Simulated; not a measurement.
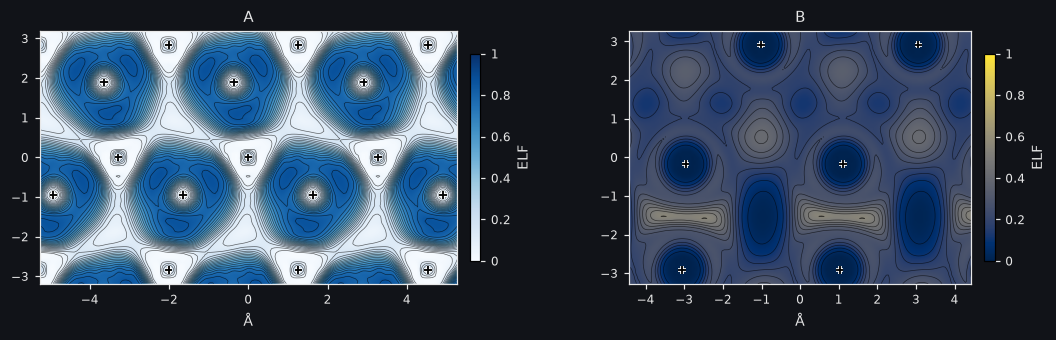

The ELF of 2 systems, each on a plane through atoms (crosses mark nuclei in the plane).

Computed with an electronic-structure code, DFT LDA, scalar-relativistic, plane waves, PAW.

System 1: AlN, the (001) plane of the conventional cell. Space group P2₁/c; a point of a scan over the structure, not its minimum; a cell that goes back to a database of computed crystals (as listed there, or changed since), not necessarily the ambient phase; not relaxed (largest force 0.7 eV/Å); PAW files of the earlier set (soft_1).

```cif
data_structure
_symmetry_space_group_name_H-M 'P 1'
_symmetry_Int_Tables_number 1
_cell_length_a 3.2759
_cell_length_b 5.6740
_cell_length_c 5.2485
_cell_angle_alpha 90.000
_cell_angle_beta 128.620
_cell_angle_gamma 90.000
_cell_volume 76.22
loop_
_atom_site_label
_atom_site_type_symbol
_atom_site_fract_x
_atom_site_fract_y
_atom_site_fract_z
_atom_site_occupancy
Al1 Al 0.29738 0.16667 0.74029 1
Al2 Al 0.70262 0.66667 0.75971 1
Al3 Al 0.29738 0.33333 0.24029 1
Al4 Al 0.70262 0.83333 0.25971 1
N1 N 0.80479 0.16667 0.24924 1
N2 N 0.19521 0.66667 0.25076 1
N3 N 0.80479 0.33333 0.74924 1
N4 N 0.19521 0.83333 0.75076 1
```

System 2: InSe, the (010) plane of the conventional cell. Space group P-1; a point of a scan over the structure, not its minimum; not relaxed (largest force 0.9 eV/Å); PAW files of the earlier set (soft_1).

Q: Match each panel to its system.

A: Panel A is system 1, AlN: the plane holds Al and N. Al–N (1.90 Å): the ELF peaks at about 0.85 in the valence shell of N, 0.8 Å from its nucleus, and is about 0.85 at the midpoint. Panel B is system 2, InSe: the plane holds In. In–In (2.76 Å): the ELF reaches about 0.55 near the midpoint.

Of two timed runs behind this (LDA single point; inputs of 4 to 8 atoms), the shorter took 16 s of wall time and the longer 1.8 min, on 2 threads of Arm Neoverse N1. Launch command: `dft run input.yaml --threads 2 --pin off --max-ram 4096MiB --backend cpu --events-out ev --progress --plain --runs-dir out`. The hosts were shared, and the program was a development build.
